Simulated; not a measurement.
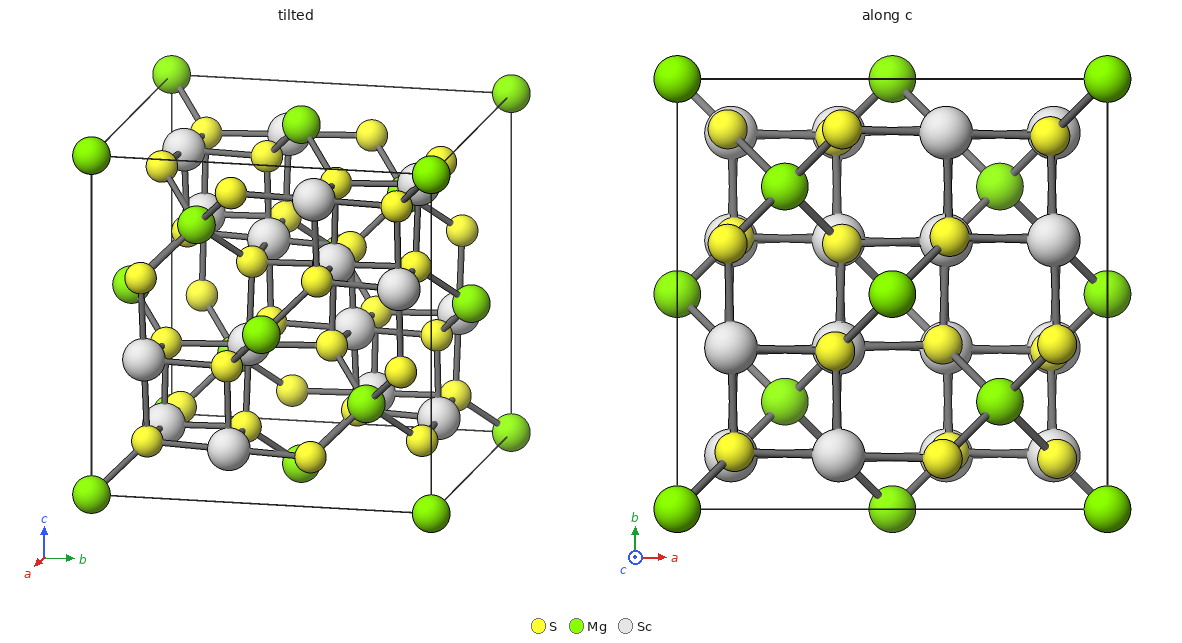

The crystal in a ball-and-stick representation, seen slightly off an axis and along the c axis. One conventional unit cell is outlined, and atoms on its boundary appear in each equivalent place. Cell: a = 10.60 Å, b = 10.60 Å, c = 10.60 Å, α = 90.00°, β = 90.00°, γ = 90.00°.

Where the cell comes from: a structure as deposited in the Crystallography Open Database, scaled to 99.1 % of the listed volume. No relaxation was applied. It was run through an electronic-structure code as a DFT input.

In words:

Answer. The stoichiometry is MgSc$_{2}$S$_{4}$. Symmetry: Fd-3m (No. 227), face-centred cubic lattice. In terms of structure types, this is spinel. The cell holds 56 atoms (8 Mg, 16 Sc, 32 S), Z = 8. About every S there are three Sc and one Mg (about 2.6 Å to Sc, 2.4 Å to Mg). Mg bonds to four S in a tetrahedral arrangement at about 2.4 Å. About every Sc there are six S in an octahedral arrangement at about 2.6 Å. The bonds build a three-dimensional framework.

Setup: DFT, PAW plane waves, PBE; a basis cut at 420 eV, k-points about 0.26 Å⁻¹ apart, Gaussian smearing of 0.13 eV, no spin polarisation.

Metal, semiconductor or insulator?

Answer. A semiconductor at this level, with a gap of 1.56 eV on the k-mesh.

List the Bader charges.

Answer. Mg +1.64 e; Sc +1.81 e; S -1.32 e.

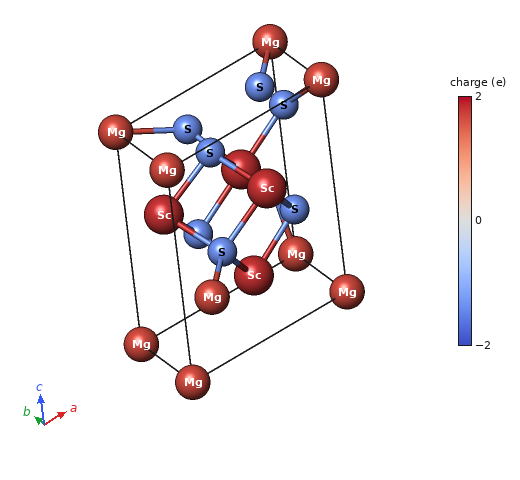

The atoms coloured by those charges. The run's cell of 14 atoms is drawn, so axes and origin can differ from the first picture.

Is this the optimised geometry for these settings?

Answer. No. The largest force is 0.12 eV/Å, on S. The pressure is 2.3 GPa, so the cell would expand.

The run behind this (14 atoms in its input) took 2.2 min on one thread (processor not recorded). The program was a development build.
